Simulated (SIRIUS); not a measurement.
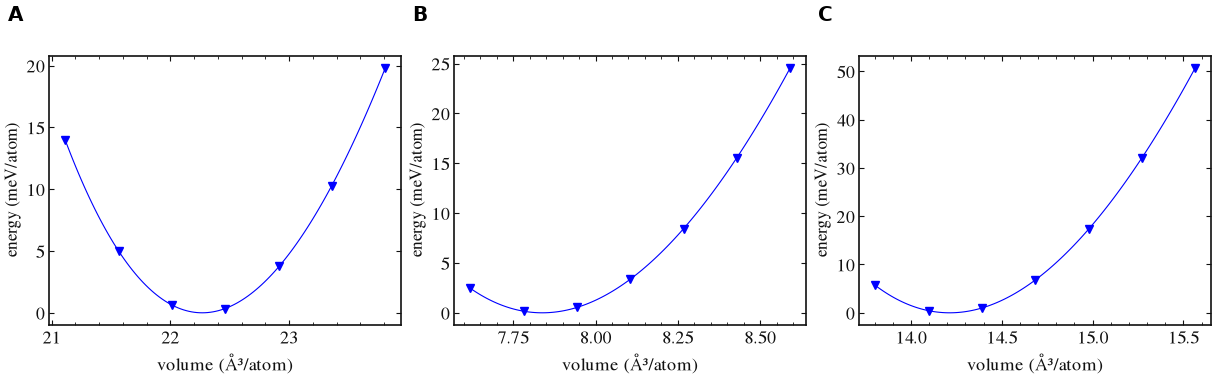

Each panel shows the energy against volume for one of these solids: Be, P6_3/mmc (No. 194); GaS, R-3m (No. 166); TiSi, Amm2 (No. 38).

Computed with SIRIUS 7.12.0: all-electron LAPW DFT, no spin polarisation; energies at scaled volumes of the given cell, shape and fractions fixed, counted from the fit's minimum, third-order Birch-Murnaghan fit. Level: PBEsol.

### Which panel belongs to which solid?

A is GaS (energy from 0.33 meV/atom to 19.82 meV/atom, V0 22.27 Å³/atom, B0 67.6 GPa); B is Be (energy from 0.17 meV/atom to 24.56 meV/atom, V0 7.838 Å³/atom, B0 124 GPa); C is TiSi (energy from 0.44 meV/atom to 50.72 meV/atom, V0 14.21 Å³/atom, B0 147 GPa).

For Be, limits of the calculation: the atomic fractions, and in a volume scan the shape, are frozen while scaling, which makes layered, chain and framework solids too stiff.

For GaS, limits of the calculation: the atomic fractions, and in a volume scan the shape, are frozen while scaling, which makes layered, chain and framework solids too stiff.

For TiSi, limits of the calculation: the atomic fractions, and in a volume scan the shape, are frozen while scaling, which makes layered, chain and framework solids too stiff.

Timing: 3 timed runs behind this (PBEsol equation of state; inputs of 2 to 4 atoms) took 2 to 44 min of wall time each, on 1 to 2 threads of Arm Neoverse V1 or Arm Neoverse V2. The hosts were shared with other jobs, which can slow a run.
